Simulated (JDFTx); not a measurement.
Single-point calculation at one volume of an equation of state, with input and output: C

- system: C (Fd-3m, 2 atoms in the cell)
- method: Kohn-Sham DFT of a periodic cell, PBEsol, PseudoDojo-SR-PBEsol-0.4.1-standard, no spin polarisation (JDFTx 1.7.0 (patched build))

The structure derives from an entry of the Crystallography Open Database. It belongs to a series of runs on one base structure; here: volume scaled by 0.94.

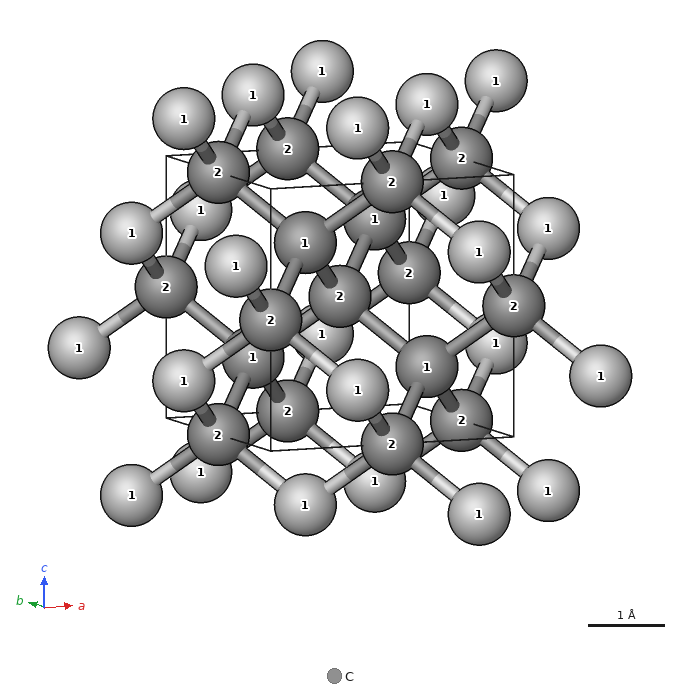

Figure 1. The input geometry (ball-and-stick view of the cell 4 times as large as that of the calculation, set on its symmetry axes, seen slightly off an axis; neighbours outside the cell are drawn fainter; atoms are numbered from 1 in the order of the input). An atom can appear more than once, as a periodic image.

### Summary

```json
{"quantity": "outcome", "value": "converged"}
{"quantity": "space group (tolerance 0.01 Å)", "value": "Fd-3m (227)"}
{"quantity": "electrons treated", "value": "8"}
{"quantity": "free energy", "value": "−311.0873 eV"}
{"quantity": "gap on the k-point mesh", "value": "4.20 eV"}
{"quantity": "pressure", "value": "27.11 GPa"}
{"quantity": "largest force (length of the vector)", "value": "under 0.001 eV/Å"}
{"quantity": "hardware", "value": "1 thread of AMD EPYC (Zen 5), 32 GiB of memory available, shared host"}
{"quantity": "wall time", "value": "9.2 s"}
{"quantity": "peak memory", "value": "0.07 GiB"}
```

### Notes

The cell is under a pressure of 27 GPa at this level, so it is not at its volume of zero pressure.

### Input
```
lattice \
    0.0000000000     3.3012844142     3.3012844142 \
    3.3012844142     0.0000000000     3.3012844142 \
    3.3012844142     3.3012844142     0.0000000000
coords-type Cartesian
ion C      4.9519266213     4.9519266213     4.9519266213 1
ion C      3.3012844142     3.3012844142     3.3012844142 1

ion-species pseudo/C.upf
elec-cutoff 41 328
elec-ex-corr gga-PBEsol
kpoint-folding 13 13 13
elec-smearing Fermi 0.0018374661
elec-n-bands 9
electronic-SCF nIterations 100 energyDiffThreshold 1e-09
electronic-minimize nIterations 30 energyDiffThreshold 1e-7
forces-output-coords Cartesian

dump-name run.$VAR
dump End Ecomponents EigStats BandEigs Kpoints Forces Stress ElecDensity Dtot KEdensity
```

Launched with:
```bash
jdftx -c 1 -i C.in -o C.out
```

### What the program printed
```
*************** JDFTx 1.7.0 (patched build) ***************

Input parsed successfully to the following command list (including defaults):
[... the input with its defaults ...]

---------- Setting up symmetries ----------

Found 48 point-group symmetries of the bravais lattice
Found 48 space-group symmetries with basis
Applied RMS atom displacement 6.70209e-16 bohrs to make symmetries exact.

---------- Initializing the Grid ----------
R =
[            0      3.30128      3.30128  ]
[      3.30128            0      3.30128  ]
[      3.30128      3.30128            0  ]
unit cell volume = 71.958
G =
[  -0.951627   0.951627   0.951627  ]
[   0.951627  -0.951627   0.951627  ]
[   0.951627   0.951627  -0.951627  ]
Minimum fftbox size, Smin = [  40  40  40  ]
Chosen fftbox size, S = [  40  40  40  ]

---------- Initializing tighter grid for wavefunction operations ----------
R =
[            0      3.30128      3.30128  ]
[      3.30128            0      3.30128  ]
[      3.30128      3.30128            0  ]
unit cell volume = 71.958
G =
[  -0.951627   0.951627   0.951627  ]
[   0.951627  -0.951627   0.951627  ]
[   0.951627   0.951627  -0.951627  ]
Minimum fftbox size, Smin = [  28  28  28  ]
Chosen fftbox size, S = [  28  28  28  ]

---------- Exchange Correlation functional ----------
Initalized PBEsol GGA exchange.
Initalized PBEsol GGA correlation.

---------- Setting up pseudopotentials ----------
Width of ionic core gaussian charges (only for fluid interactions / plotting) set to 0

Reading pseudopotential file 'pseudo/C.upf':
  'C' pseudopotential, 'PBESOL' functional
  Generated using ONCVPSP code by D. R. Hamann
  4 valence electrons, 2 orbitals, 4 projectors, 1001 radial grid points, with lMax = 1
    2S    l: 0   occupation:  2.0   eigenvalue: -0.501565
    2P    l: 1   occupation:  2.0   eigenvalue: -0.192331
  Core radius for overlap checks: 1.21 bohrs.

Initialized 1 species with 2 total atoms.

Folded 1 k-points by 13x13x13 to 2197 k-points.

---------- Setting up k-points, bands, fillings ----------
Reduced to 84 k-points under symmetry.
Computing the number of bands and number of electrons
Calculating initial fillings.
nElectrons:   8.000000   nBands: 9   nStates: 84

----- Setting up reduced wavefunction bases (one per k-point) -----
average nbasis = 902.698 , ideal nbasis = 902.295

---------- Setting up ewald sum ----------
Optimum gaussian width for ewald sums = 1.499386 bohr.
Real space sum over 1331 unit cells with max indices [  5  5  5  ]
Reciprocal space sum over 2197 terms with max indices [  6  6  6  ]

---------- Allocating electronic variables ----------
Initializing wave functions:  linear combination of atomic orbitals
Note: number of bands (9) exceeds available atomic orbitals (8)
C pseudo-atom occupations:   s ( 2 )  p ( 2 )
	FillingsUpdate:  mu: +0.700000000  nElectrons: 8.000000
LCAOMinimize: Iter:   0  F: -11.3782106651076926  |grad|_K:  5.413e-04  alpha:  1.000e+00
	FillingsUpdate:  mu: +0.700000000  nElectrons: 8.000000
LCAOMinimize: Iter:   1  F: -11.3791517028934255  |grad|_K:  5.618e-06  alpha:  9.429e-01  linmin:  4.861e-01  cgtest: -9.579e-01
	FillingsUpdate:  mu: +0.700000000  nElectrons: 8.000000
LCAOMinimize: Iter:   2  F: -11.3791517069572521  |grad|_K:  5.514e-06  alpha:  7.102e-01  linmin:  1.133e-06  cgtest:  9.808e-01
	FillingsUpdate:  mu: +0.700000000  nElectrons: 8.000000
LCAOMinimize: Iter:   3  F: -11.3791518033798109  |grad|_K:  1.431e-08  alpha:  9.322e-01  linmin: -1.984e-02  cgtest:  4.161e-02
LCAOMinimize: Encountered beta<0, resetting CG.
LCAOMinimize: Converged (|Delta F|<1.000000e-06 for 2 iters).

-------- Electronic minimization -----------
Will mix electronic density at each iteration.
	FillingsUpdate:  mu: +0.700000000  nElectrons: 8.000000
	FillingsUpdate:  mu: +0.632759510  nElectrons: 8.000000
SCF: Cycle:  0   F: -11.431619666467789   dF: -5.247e-02   |Residual|: 6.029e-02   |deigs|: 1.757e-01
	FillingsUpdate:  mu: +0.635879777  nElectrons: 8.000000
SCF: Cycle:  1   F: -11.432105548521580   dF: -4.859e-04   |Residual|: 2.972e-02   |deigs|: 6.423e-03
	FillingsUpdate:  mu: +0.639250017  nElectrons: 8.000000
SCF: Cycle:  2   F: -11.432248147699827   dF: -1.426e-04   |Residual|: 2.668e-03   |deigs|: 5.440e-03
	FillingsUpdate:  mu: +0.639186499  nElectrons: 8.000000
SCF: Cycle:  3   F: -11.432248719400121   dF: -5.717e-07   |Residual|: 8.368e-04   |deigs|: 4.367e-04
	FillingsUpdate:  mu: +0.639290180  nElectrons: 8.000000
SCF: Cycle:  4   F: -11.432248833728780   dF: -1.143e-07   |Residual|: 9.847e-05   |deigs|: 1.531e-04
	FillingsUpdate:  mu: +0.639303947  nElectrons: 8.000000
SCF: Cycle:  5   F: -11.432248842142648   dF: -8.414e-09   |Residual|: 4.698e-05   |deigs|: 6.230e-05
	FillingsUpdate:  mu: +0.639305051  nElectrons: 8.000000
SCF: Cycle:  6   F: -11.432248844199586   dF: -2.057e-09   |Residual|: 5.730e-06   |deigs|: 3.681e-04
	FillingsUpdate:  mu: +0.639304441  nElectrons: 8.000000
SCF: Cycle:  7   F: -11.432248844396163   dF: -1.966e-10   |Residual|: 1.502e-06   |deigs|: 3.316e-04
	FillingsUpdate:  mu: +0.639304442  nElectrons: 8.000000
SCF: Cycle:  8   F: -11.432248844452479   dF: -5.632e-11   |Residual|: 7.803e-07   |deigs|: 1.478e-04
SCF: Converged (|Delta E|<1.000000e-09 for 2 iters).

Setting wave functions to eigenvectors of Hamiltonian

# Stress tensor in Cartesian coordinates [Eh/a0^3]:
[ -0.000921343            0            0  ]
[            0 -0.000921343            0  ]
[            0            0 -0.000921343  ]

# Ionic positions in cartesian coordinates:
ion C   4.951926621300001   4.951926621300001   4.951926621300001 1
ion C   3.301284414200000   3.301284414200000   3.301284414200001 1

# Forces in Cartesian coordinates:
force C  -0.000000000000000  -0.000000000000000   0.000000000000000 1
force C   0.000000000000000   0.000000000000000  -0.000000000000000 1

# Energy components:
   Eewald =      -13.0538235868955663
       EH =        0.9170206197592067
     Eloc =       -3.5408174939325483
      Enl =       -0.6187257469176332
      Exc =       -4.3634184331770731
 Exc_core =        0.5742048348438835
       KE =        8.6533109618672555
-------------------------------------
     Etot =      -11.4322488444524772
       TS =        0.0000000000000014
-------------------------------------
        F =      -11.4322488444524790

IonicMinimize: Iter:   0  F: -11.432248844452479  |grad|_K:  1.266e-35
IonicMinimize: Converged (|grad|_K<1.000000e-04).

#--- Lowdin population analysis ---
# oxidation-state C +0.014 +0.014

Dumping 'run.eigStats' ...
	eMin: -0.290165 at state 0 ( [ +0.000000 +0.000000 +0.000000 ] spin 0 )
	HOMO: +0.533202 at state 0 ( [ +0.000000 +0.000000 +0.000000 ] spin 0 )
	mu  : +0.639304
	LUMO: +0.687409 at state 43 ( [ +0.000000 +0.384615 +0.384615 ] spin 0 )
	eMax: +1.415300 at state 47 ( [ +0.000000 +0.461538 +0.461538 ] spin 0 )
	HOMO-LUMO gap: +0.154207
	Optical gap  : +0.210826 at state 0 ( [ +0.000000 +0.000000 +0.000000 ] spin 0 )
Done!
```
